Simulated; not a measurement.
Consider Al5Rh2.

```
Al Rh
1.0
     7.94765    0.00000    0.00000
    -3.97382    6.88286    0.00000
     0.00000    0.00000    7.89083
Al Rh
20 8
Direct
  0.00000 0.00000 0.00000
  0.00000 0.00000 0.50000
  0.47100 0.94200 0.25000
  0.52900 0.47100 0.75000
  0.94200 0.47100 0.75000
  0.05800 0.52900 0.25000
  0.47100 0.52900 0.25000
  0.52900 0.05800 0.75000
  0.19260 0.38519 0.94142
  0.80740 0.19260 0.44142
  0.38519 0.19260 0.44142
  0.61481 0.80740 0.94142
  0.19260 0.80740 0.94142
  0.80740 0.61481 0.05858
  0.80740 0.19260 0.05858
  0.80740 0.61481 0.44142
  0.38519 0.19260 0.05858
  0.61481 0.80740 0.55858
  0.19260 0.38519 0.55858
  0.19260 0.80740 0.55858
  0.33333 0.66667 0.75000
  0.66667 0.33333 0.25000
  0.12972 0.25944 0.25000
  0.87028 0.12972 0.75000
  0.25944 0.12972 0.75000
  0.74056 0.87028 0.25000
  0.12972 0.87028 0.25000
  0.87028 0.74056 0.75000
```

Space group P6₃/mmc; a cell that goes back to a database of computed crystals (as listed there, or changed since), not necessarily the ambient phase; started from the database_194 prototype, which need not be the ambient phase; computed without spin polarisation.

The calculation used DFT PBE, scalar-relativistic, plane waves, PAW.

What will maps of the valence pseudo-density and electron localisation function show?

Al–Al (2.81 Å): ρ at the midpoint is about 0.21 e/Å³; the ELF is about 0.55 at the midpoint.

Does the calculation give a band gap?

It is metallic or semimetallic at this level of theory: no gap opens.

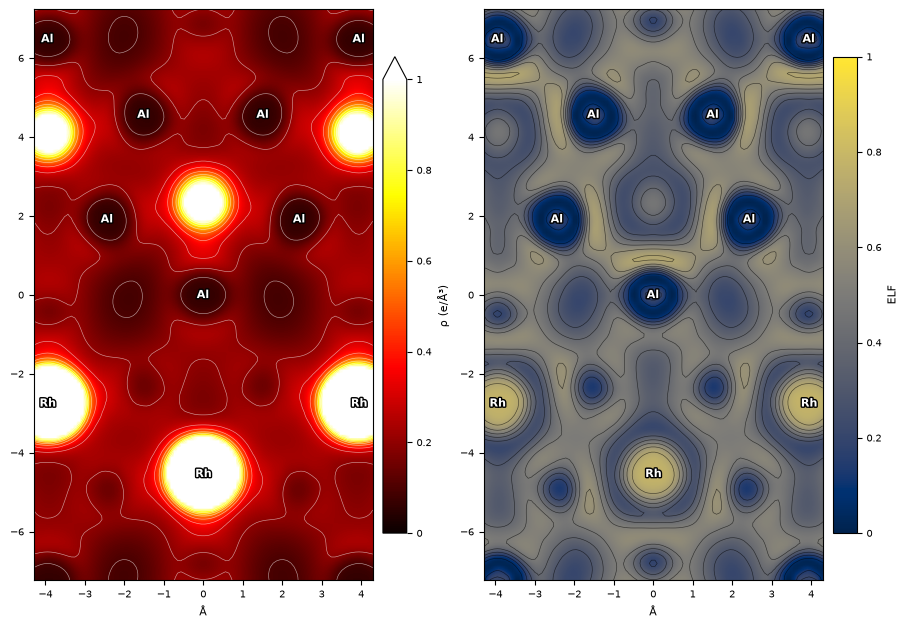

Computed valence pseudo-density and electron localisation function on the (110) plane of the conventional cell, in this order. Atoms just off the plane (Al, 0.7 Å away and Rh, 0.8 Å away) can leave unmarked features too.

The density is the valence pseudo-density of a PAW calculation; it isn't the true density close to the nuclei.

Time and hardware: the PBE cell relaxation behind this (28 atoms in its input) took 14 min (wall time) on one thread of Arm Neoverse V1, with a peak memory of 1.4 GiB. Command: `dft run input.yaml --threads 1 --pin off --max-ram 2560MiB --backend cpu --events-out ev --progress --plain --runs-dir out`. The host was shared, so the time is rough. The program was a development build.
